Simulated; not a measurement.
**What a change does: single-point calculation on InP**

System: InP (Fm-3m, 2 atoms in the cell).
Method of the first run: DFT, PBE, dispersion d3bj, plane waves, PAW, no spin polarisation.

The structure derives from an entry of the Crystallography Open Database. Text and figures count atoms from 1; the logs count them from 0 in places.

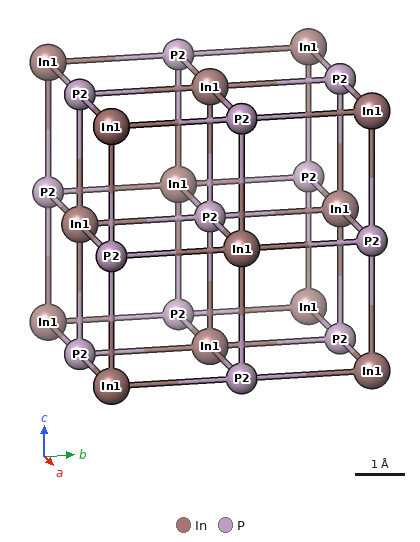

The structure (ball-and-stick view of the cell 4 times as large as that of the calculation, set on its symmetry axes, seen slightly off an axis; atoms are numbered from 1 in the order of the input). An atom can appear more than once, as a periodic image.

## The input, the first run
```yaml
crystal:
  lattice:
    - [3.917598429, 0.0, 0.0]
    - [0.0, 3.917598429, 0.0]
    - [-1.9587992145, -1.9587992145, 2.7701604151]
  atoms:
    - { symbol: In, position: [0.0, 0.0, 0.0] }
    - { symbol: P, position: [0.5, 0.5, 0.0] }
basis:
  ecutwfc: 420
  xc_grid: 4
kpoints:
  mp_grid: { grid: [9, 9, 12] }
hamiltonian:
  xc: pbe
  dispersion: d3bj
scf:
  occupations: { method: gaussian, width: 0.1 }
output:
  forces: true
  eigenvalues: true
  stress: true
```

Launched with:
```bash
dft run input.yaml --threads 4 --pin off --max-ram 10240MiB --backend cpu --events-out ev --progress --plain --runs-dir out
```

Hardware: 4 threads of Intel Xeon (Sapphire Rapids), 32 GiB of memory available, shared host.

## Output, shortened to warnings, some set-up lines, iterations and results (the first run)
```
Warning: crystal.symmetry: narrowed to the stabiliser of the k-point mesh — unitary ops 48 → 4; excluded 44 operations that carry a point of the 9×9×12 mesh (shift [0, 0, 0]) off the mesh (the run samples exactly the mesh kpoints.mp_grid names, as under crystal.symmetry.detect: false, and its converged state has the mesh's symmetry, not the crystal's; ε∞, the Born charges and the force constants …
Basis set: ecut = 420 eV, 869 PW (Γ), exchange–correlation on 108×108×108 points (64 copies of the dense FFT grid, shifted against one another)
Symmetry: 4 space group operations
k-points: 275 of 972
Initial density: superposition of atomic densities (neutral atoms: chi_scale 0, normalization atom), corrected by the library's trained network
[...]
SCF iter   1: F=—  HF=-6354.273628 eV  |F-HF|=—  |Δ(HF+E_count)|=         —  Δρ=2.75e-3  dr2=6.72e-3  ethr=1.77e-3  ⟨swp⟩=5.9  Hψ=22677  notcnv=0
SCF iter   2: F=—  HF=-6354.271248 eV  |F-HF|=—  |Δ(HF+E_count)|=   2.38e-3  Δρ=1.56e-3  dr2=1.69e-3  ethr=3.73e-5  ⟨swp⟩=2.2  Hψ=7439  notcnv=0
SCF iter   3: F=—  HF=-6354.270889 eV  |F-HF|=—  |Δ(HF+E_count)|=   3.59e-4  Δρ=4.74e-4  dr2=1.12e-4  ethr=9.41e-6  ⟨swp⟩=2.8  Hψ=5353  notcnv=0
SCF iter   4: F=—  HF=-6354.270890 eV  |F-HF|=—  |Δ(HF+E_count)|=   5.76e-7  Δρ=2.39e-4  dr2=1.81e-5  ethr=6.25e-7  ⟨swp⟩=2.4  Hψ=4699  notcnv=0
SCF iter   5: F=—  HF=-6354.270901 eV  |F-HF|=—  |Δ(HF+E_count)|=   1.14e-5  Δρ=7.75e-5  dr2=2.30e-6  ethr=1.01e-7  ⟨swp⟩=2.0  Hψ=6083  notcnv=0
SCF iter   6: F=—  HF=-6354.270901 eV  |F-HF|=—  |Δ(HF+E_count)|=   8.13e-8  Δρ=2.24e-5  dr2=2.22e-7  ethr=1.28e-8  ⟨swp⟩=2.3  Hψ=6153  notcnv=0
SCF iter   7: F=-6354.270901 eV  HF=-6354.270901 eV  |F-HF|=1.20e-9  |Δ(HF+E_count)|=   1.92e-8  Δρ=2.16e-6  dr2=2.62e-9  ethr=5.56e-10  ⟨swp⟩=6.3  Hψ=17298  notcnv=0
SCF 1 converged in 7 iterations: F = -6354.270901 eV  dr2 = 2.62e-9
SCF converged after 7 iterations
Free energy (F): -6354.270901 eV
Harris-Foulkes:  -6354.270901 eV  (|F-HF|=1.20e-9)
Internal energy: -6354.265234 eV  (E = F + TS)
E sigma→0 (E₀):  -6354.268067 eV
Entropy (-TS):   -0.005668 eV (-2.834 meV/atom)
Fermi energy:    9.172087 eV
--- Per-component energies (eV) ---
  E_band       = -13.876426
  E_kinetic    = 311.797504
  E_local      = -1195.637733  (includes V_loc(G=0)·N_el)
  E_nonlocal   = 401.564479
  E_hartree    = 469.719267
  E_xc         = -276.115812
  E_vxc        = -159.285011  (∫ρ·V_xc dr)
  E_paw        = -4724.858972  (= ΣΔE_a)
  E_vpaw       = -311.756123  (= ΣTr[D̂ρ^β])
  E_aug_tail   = 0.000029  (compensation charges beyond the density's cutoff)
  E_ewald      = -1339.984231
  E_disp       = -0.749766  (pairwise vdW)
  E_smearing   = -0.005668  (= −TS)
  E_closure    = 0.000000  (closes the sum)
  Σ components = -6354.270901   (vs F -6354.270901, Δ=0.00e0)
--- Forces (eV/Å), atoms counted from 1 ---
  atom   1  In     0.00000000     0.00000000    -0.00000000
  atom   2  P     -0.00000000    -0.00000000     0.00000000
  max |Σ_I F_I| component: 3.94e-31 eV/Å
--- Stress (GPa, compression-positive) ---
       -3.019744       0.004944       0.042936
        0.004944      -3.019744       0.042936
        0.042936       0.042936      -2.793445
  P = ⅓ Tr σ = -2.9443 GPa (-29.443 kbar)
```

For the second run the input was changed thus:
```diff
-  xc_grid: 4
-  dispersion: d3bj
```

How does the second run compare with the first run?

The total energies belong to different models, so their difference says nothing on which is more stable or more accurate. The pressure goes from −2.94 to −0.03 GPa. The number of SCF iterations is the same.

## Output, shortened to warnings, some set-up lines, iterations and results (the second run)
```
Warning: crystal.symmetry: narrowed to the stabiliser of the k-point mesh — unitary ops 48 → 4; excluded 44 operations that carry a point of the 9×9×12 mesh (shift [0, 0, 0]) off the mesh (the run samples exactly the mesh kpoints.mp_grid names, as under crystal.symmetry.detect: false, and its converged state has the mesh's symmetry, not the crystal's; ε∞, the Born charges and the force constants …
Basis set: ecut = 420 eV, 869 PW (Γ), exchange–correlation on 54×54×54 points (8 copies of the dense FFT grid, shifted against one another)
Symmetry: 4 space group operations
k-points: 275 of 972
Initial density: superposition of atomic densities (neutral atoms: chi_scale 0, normalization atom), corrected by the library's trained network
[...]
SCF iter   1: F=—  HF=-6353.523862 eV  |F-HF|=—  |Δ(HF+E_count)|=         —  Δρ=2.75e-3  dr2=6.72e-3  ethr=1.77e-3  ⟨swp⟩=5.9  Hψ=22677  notcnv=0
SCF iter   2: F=—  HF=-6353.521482 eV  |F-HF|=—  |Δ(HF+E_count)|=   2.38e-3  Δρ=1.56e-3  dr2=1.69e-3  ethr=3.73e-5  ⟨swp⟩=2.2  Hψ=7439  notcnv=0
SCF iter   3: F=—  HF=-6353.521123 eV  |F-HF|=—  |Δ(HF+E_count)|=   3.59e-4  Δρ=4.74e-4  dr2=1.12e-4  ethr=9.41e-6  ⟨swp⟩=2.8  Hψ=5353  notcnv=0
SCF iter   4: F=—  HF=-6353.521123 eV  |F-HF|=—  |Δ(HF+E_count)|=   6.95e-7  Δρ=2.39e-4  dr2=1.81e-5  ethr=6.25e-7  ⟨swp⟩=2.4  Hψ=4699  notcnv=0
SCF iter   5: F=—  HF=-6353.521136 eV  |F-HF|=—  |Δ(HF+E_count)|=   1.22e-5  Δρ=7.75e-5  dr2=2.30e-6  ethr=1.01e-7  ⟨swp⟩=2.0  Hψ=6082  notcnv=0
SCF iter   6: F=—  HF=-6353.521136 eV  |F-HF|=—  |Δ(HF+E_count)|=   8.14e-8  Δρ=2.23e-5  dr2=2.22e-7  ethr=1.28e-8  ⟨swp⟩=2.3  Hψ=6154  notcnv=0
SCF iter   7: F=-6353.521136 eV  HF=-6353.521136 eV  |F-HF|=1.20e-9  |Δ(HF+E_count)|=   1.91e-8  Δρ=2.16e-6  dr2=2.61e-9  ethr=5.56e-10  ⟨swp⟩=6.3  Hψ=17289  notcnv=0
SCF 1 converged in 7 iterations: F = -6353.521136 eV  dr2 = 2.61e-9
SCF converged after 7 iterations
Free energy (F): -6353.521136 eV
Harris-Foulkes:  -6353.521136 eV  (|F-HF|=1.20e-9)
Internal energy: -6353.515468 eV  (E = F + TS)
E sigma→0 (E₀):  -6353.518302 eV
Entropy (-TS):   -0.005668 eV (-2.834 meV/atom)
Fermi energy:    9.172087 eV
--- Per-component energies (eV) ---
  E_band       = -13.876428
  E_kinetic    = 311.797504
  E_local      = -1195.637735  (includes V_loc(G=0)·N_el)
  E_nonlocal   = 401.564479
  E_hartree    = 469.719269
  E_xc         = -276.115812
  E_vxc        = -159.285011  (∫ρ·V_xc dr)
  E_paw        = -4724.858972  (= ΣΔE_a)
  E_vpaw       = -311.756124  (= ΣTr[D̂ρ^β])
  E_aug_tail   = 0.000029  (compensation charges beyond the density's cutoff)
  E_ewald      = -1339.984231
  E_smearing   = -0.005668  (= −TS)
  E_closure    = -0.000000  (closes the sum)
  Σ components = -6353.521136   (vs F -6353.521136, Δ=0.00e0)
--- Forces (eV/Å), atoms counted from 1 ---
  atom   1  In     0.00000000     0.00000000     0.00000000
  atom   2  P      0.00000000     0.00000000    -0.00000000
  max |Σ_I F_I| component: 4.93e-32 eV/Å
--- Stress (GPa, compression-positive) ---
       -0.102284       0.004944       0.042936
        0.004944      -0.102284       0.042936
        0.042936       0.042936       0.124015
  P = ⅓ Tr σ = -0.0269 GPa (-0.269 kbar)
```

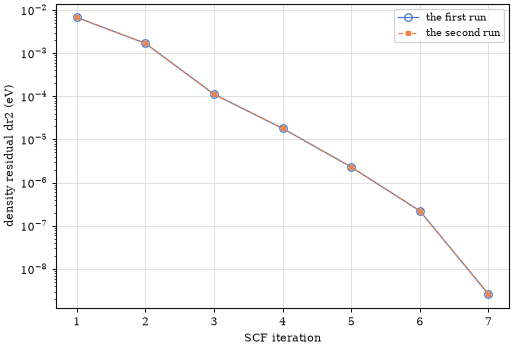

Convergence of the two runs: density residual dr2 against the SCF iteration. The first run takes 7 iterations in all, and the second run takes 7.

## The two runs side by side

| quantity | the first run | the second run |
| --- | --- | --- |
| outcome | converged | converged |
| free energy per atom (eV) | −3177.1355 | −3176.7606 |
| energy per atom, smearing taken to zero (eV) | −3177.1340 | −3176.7592 |
| gap on the mesh (eV) | 0.00 | 0.00 |
| pressure (GPa) | −2.94 | −0.03 |
| largest force (eV/Å) | 0.000 | 0.000 |
| SCF iterations | 7 | 7 |
| irreducible k-points | 275 | 275 |
| plane waves at Γ | 869 | 869 |
| wall time (shared host) | 2.2 s | 2.2 s |

For both runs: Warnings: the k-point mesh lowers the symmetry that the run can use.
